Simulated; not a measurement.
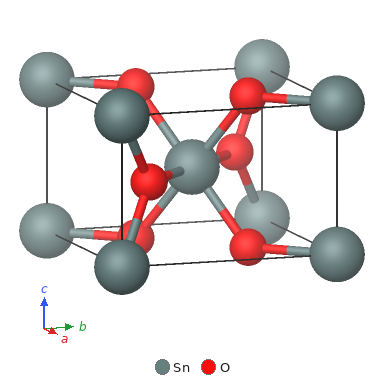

System: a slab cut from SnO₂ (slab content Sn₁₀O₂₀), space group P4_2/mnm (No. 136). The picture shows the bulk cell.

The given structure:
```
CELL_PARAMETERS angstrom
4.76897 0.00000 0.00000
0.00000 4.76897 0.00000
0.00000 0.00000 3.21207
ATOMIC_POSITIONS crystal
Sn 0.00000 0.00000 0.00000
Sn 0.50000 0.50000 0.50000
O 0.30628 0.30628 0.00000
O 0.19372 0.80628 0.50000
O 0.69372 0.69372 0.00000
O 0.80628 0.19372 0.50000
```

How it was computed, with an electronic-structure code: spacing and rumpling of the atomic planes of a slab cut from the relaxed bulk cell along the Miller plane (conventional indices), bottom to top, after all atoms relax, plane waves with PAW datasets, Γ-centred k mesh. Level: PBEsol, no spin polarisation.

- space group in which the indices count: 136
- Miller index h: 1
- Miller index k: 0
- Miller index l: 1
- top plane: Sn
- bottom plane: O
- planes: 15
- surface cell: (1, 1)
- slab thickness as cut: 12.5 Å
- vacuum: 15 Å
- surface area: 27.42 Å²
- surface a: 4.769 Å
- surface b: 5.75 Å
- surface angle: 90 °
- slab atoms: 30
- wave cutoff: 420 eV
- k mesh: 6×5×1
- occupations: Gaussian
- smearing width: 0.05 eV
- boundary: dipole corrected

Describe the result: the spacing change of each pair of planes. The cases: 1–2; 2–3; 3–4; 4–5; 5–6; 6–7; 7–8; 8–9; 9–10; 10–11; 11–12; 12–13; 13–14; 14–15.

The least value, −0.405 Å, is that of 1–2, and the largest, 0.068 Å, that of 3–4. In rising order: 1–2 (−0.405), 2–3 (−0.037), 14–15 (−0.036), 4–5 (−0.034), 6–7 (−0.033), 8–9 (−0.020), 11–12 (−0.008), 12–13 (−0.004), 9–10 (0.001), 10–11 (0.007), 5–6 (0.036), 7–8 (0.038), 13–14 (0.056), 3–4 (0.068), in Å. The spacing to next, in Å, is 0.627 for 1–2, 0.779 for 2–3, 0.884 for 3–4, 0.998 for 4–5, 0.852 for 5–6, 0.783 for 6–7, 1.070 for 7–8, 0.796 for 8–9, 0.817 for 9–10, 1.040 for 10–11, 0.808 for 11–12, 0.812 for 12–13, 1.088 for 13–14 and 0.780 for 14–15. The content of the two planes is O2 and O2 for 1–2, O2 and Sn2 for 2–3, Sn2 and O2 for 3–4, O2 and O2 for 4–5, O2 and Sn2 for 5–6, Sn2 and O2 for 6–7, O2 and O2 for 7–8, O2 and Sn2 for 8–9, Sn2 and O2 for 9–10, O2 and O2 for 10–11, O2 and Sn2 for 11–12, Sn2 and O2 for 12–13, O2 and O2 for 13–14 and O2 and Sn2 for 14–15.

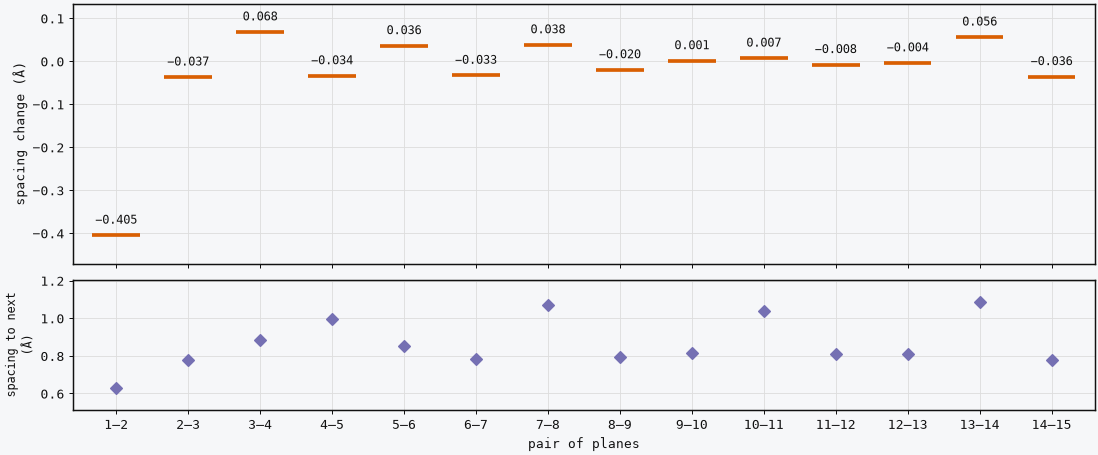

Caveats: a crossing between the sampled k points may be missed; odd k mesh can miss points on the zone edge; polar or open-shell cut of an insulator, not reconstructed; xc potential rough in thin density.

Wall-clock times: PBEsol cell relaxation (6 atoms), 16 s; PBEsol single point (2 runs, 6 to 30 atoms), 6 s to 2.5 min each; PBEsol relaxation (30 atoms), 21 min. They ran on 4 threads of Arm Neoverse V1 or Intel Xeon Platinum 8259CL (Skylake/Cascade Lake). Launch command of the longest: `dft run input.yaml --threads 4 --pin off --max-ram 10240MiB --backend cpu --events-out ev --progress --plain --runs-dir out`. Each time covers all that its run computed. The hosts were shared, so the times are rough. The program was a development build.
